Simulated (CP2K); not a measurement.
## SnTe: 6 runs along one coordinate

System: SnTe (Pm-3m, 2 atoms in the cell).
Method: Kohn-Sham DFT of a periodic cell, PBE, GTH-PBE with UZH-TZVP basis, no spin polarisation (CP2K 2026.2).

The 6 runs differ only in the geometry, by an even scaling of the cell at fixed fractional positions. The structure derives from a Materials Project entry.

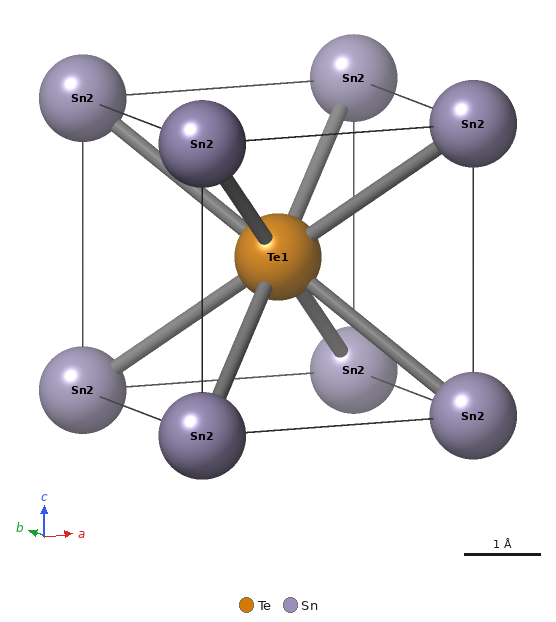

Figure 1. The structure of run 4 (ball-and-stick view of the cell of the calculation, seen slightly off an axis; atoms are numbered from 1 in the order of the input).

### Input of run 4
```
&GLOBAL
  PROJECT snte_eos
  RUN_TYPE ENERGY_FORCE
  PRINT_LEVEL LOW
&END GLOBAL
&FORCE_EVAL
  METHOD QS
  STRESS_TENSOR ANALYTICAL
  &DFT
    BASIS_SET_FILE_NAME BASIS_MOLOPT_UZH
    POTENTIAL_FILE_NAME POTENTIAL_UZH
    WFN_RESTART_FILE_NAME previous-RESTART.kp
    &MGRID
      CUTOFF 600
      REL_CUTOFF 60
      NGRIDS 5
    &END MGRID
    &QS
      METHOD GPW
      EPS_DEFAULT 1.0E-9
    &END QS
    &KPOINTS
      SCHEME MONKHORST-PACK 7 7 7
      GAMMA_CENTERED T
      SYMMETRY T
      SYMMETRY_BACKEND SPGLIB
    &END KPOINTS
    &SCF
      SCF_GUESS RESTART
      EPS_SCF 1.0E-6
      MAX_SCF 100
      ADDED_MOS 10
      CHOLESKY OFF
      EPS_EIGVAL 1.0E-7
      &DIAGONALIZATION ON
        ALGORITHM STANDARD
      &END DIAGONALIZATION
      &MIXING ON
        METHOD BROYDEN_MIXING
        ALPHA 0.4
        BETA 1.5
        NBUFFER 8
      &END MIXING
      &SMEAR ON
        METHOD FERMI_DIRAC
        ELECTRONIC_TEMPERATURE [K] 580.226
      &END SMEAR
    &END SCF
    &XC
      &XC_FUNCTIONAL PBE
      &END XC_FUNCTIONAL
    &END XC
    &PRINT
      &KPOINTS ON
      &END KPOINTS
      &MULLIKEN ON
      &END MULLIKEN
      &MO ON
        ENERGIES T
        OCCUPATION_NUMBERS T
        &EACH
          QS_SCF 0
        &END EACH
        ADD_LAST NUMERIC
      &END MO
    &END PRINT
  &END DFT
  &SUBSYS
    &CELL
      A 3.9305596940 0.0000000000 0.0000000000
      B 0.0000000000 3.9305596940 0.0000000000
      C 0.0000000000 0.0000000000 3.9305596940
      PERIODIC XYZ
    &END CELL
    &COORD
      SCALED
      Te  0.5000000000 0.5000000000 0.5000000000
      Sn  0.0000000000 0.0000000000 0.0000000000
    &END COORD
    &KIND Te
      BASIS_SET TZVP-MOLOPT-PBE-GTH-q6
      POTENTIAL GTH-PBE-q6
    &END KIND
    &KIND Sn
      BASIS_SET TZVP-MOLOPT-PBE-GTH-q4
      POTENTIAL GTH-PBE-q4
    &END KIND
    &PRINT
      &ATOMIC_COORDINATES ON
      &END ATOMIC_COORDINATES
      &CELL ON
      &END CELL
    &END PRINT
  &END SUBSYS
  &PRINT
    &FORCES ON
    &END FORCES
    &STRESS_TENSOR ON
    &END STRESS_TENSOR
  &END PRINT
&END FORCE_EVAL
```

Command:
```bash
OMP_NUM_THREADS=1 cp2k.psmp -i snte_eos.inp -o snte_eos.out
```

Lattice vectors (Å) and fractional positions of run 4:
```
   3.930560    0.000000    0.000000
   0.000000    3.930560    0.000000
   0.000000    0.000000    3.930560
Te  0.500000  0.500000  0.500000
Sn  0.000000  0.000000  0.000000
```

Run 5 differs from it as follows:
```diff
-      A 3.9305596940 0.0000000000 0.0000000000
-      B 0.0000000000 3.9305596940 0.0000000000
-      C 0.0000000000 0.0000000000 3.9305596940
+      A 3.9560835241 0.0000000000 0.0000000000
+      B 0.0000000000 3.9560835241 0.0000000000
+      C 0.0000000000 0.0000000000 3.9560835241
```

### Results, with one run withheld

| run | volume per atom (Å³) | free energy per atom, from the lowest run given (meV) | pressure (GPa) |
| --- | --- | --- | --- |
| 1 | 27.981 | 11.97 | 2.61 |
| 2 | 28.576 | 4.24 | 1.58 |
| 3 | 29.172 | 0.00 | 0.71 |
| 4 | 30.362 | 0.18 | −0.70 |
| 5 | 30.958 | ? | ? |
| 6 | 31.553 | 9.46 | −1.75 |

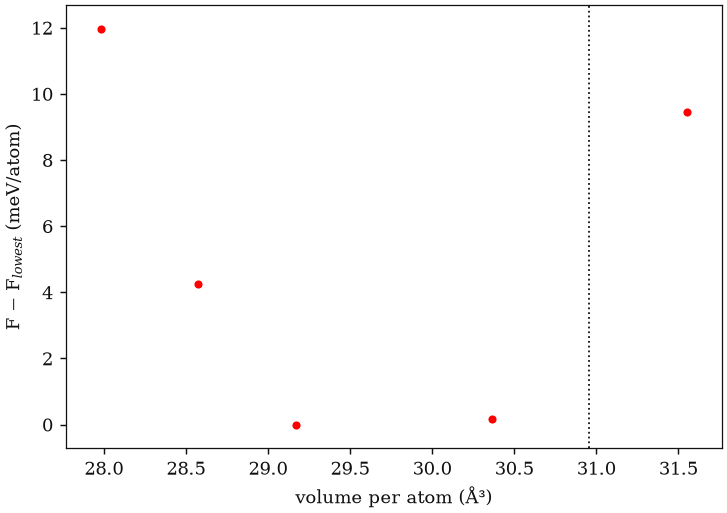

Figure 2. Free energy per atom of the runs given; the dotted line marks run 5.

Estimate the energy of run 5 from the others.

A cubic polynomial in V^(−2/3) (the Birch–Murnaghan form), fitted to the 5 runs given, misses them by under 0.01 meV per atom. With x = V^(−2/3) − 0.10478 Å⁻², it reads F = −0.98923 + 802.73 x + 6.9402e+05 x² + 7.3099e+06 x³ (meV per atom). At run 5 it gives 3.85 meV per atom, and the run itself gives 3.85. The slope of the fit gives a pressure −dF/dV of −1.26 GPa there, and the run prints −1.26 GPa. The fit has its minimum at 29.732 Å³ per atom, where V d²F/dV² gives 35.4 GPa: the bulk modulus at this level, since symmetry fixes the shape and the positions.

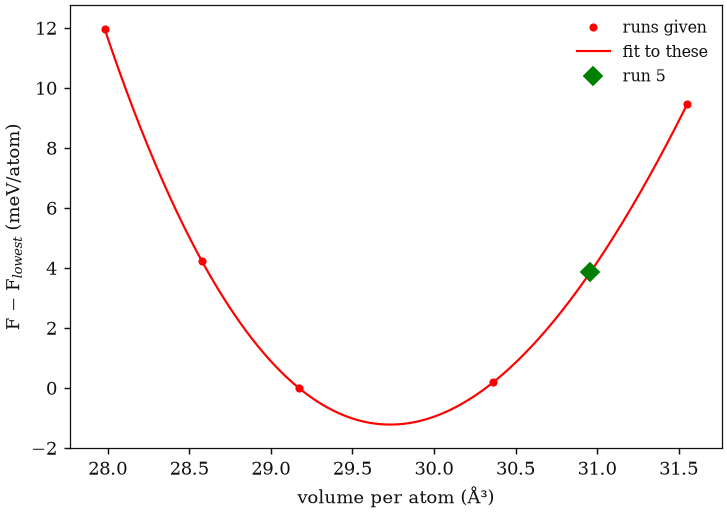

Figure 3. The fit and the withheld run.

### Some lines of the output (run 5)
```
[...]
 CELL| Volume [angstrom^3]:                                            61.915068
 CELL_REF| Volume [angstrom^3]:                                        61.915068
                        Smear method:                                FERMI_DIRAC
  Step     Update method      Time    Convergence         Total energy    Change
  Fermi energy:                                                 0.16839382608207
  Total energy:                                               -11.65771745373317
  Total energy (extrapolated to T->0):                        -11.65731088809205
 MO| E(Fermi):            0.168394 a.u.          4.582229 eV
 MO| Band gap:            0.077544 a.u.          2.110089 eV
 MO| Band gap:            0.071894 a.u.          1.956348 eV
 MO| Band gap:            0.081532 a.u.          2.218596 eV
```

Run times: 6 timed runs behind this (PBE single point; inputs of 2 atoms) needed 8.1 to 11 s of wall time each (median 9.9 s), on one thread of Arm Neoverse V1. The hosts were shared, so the times are rough.
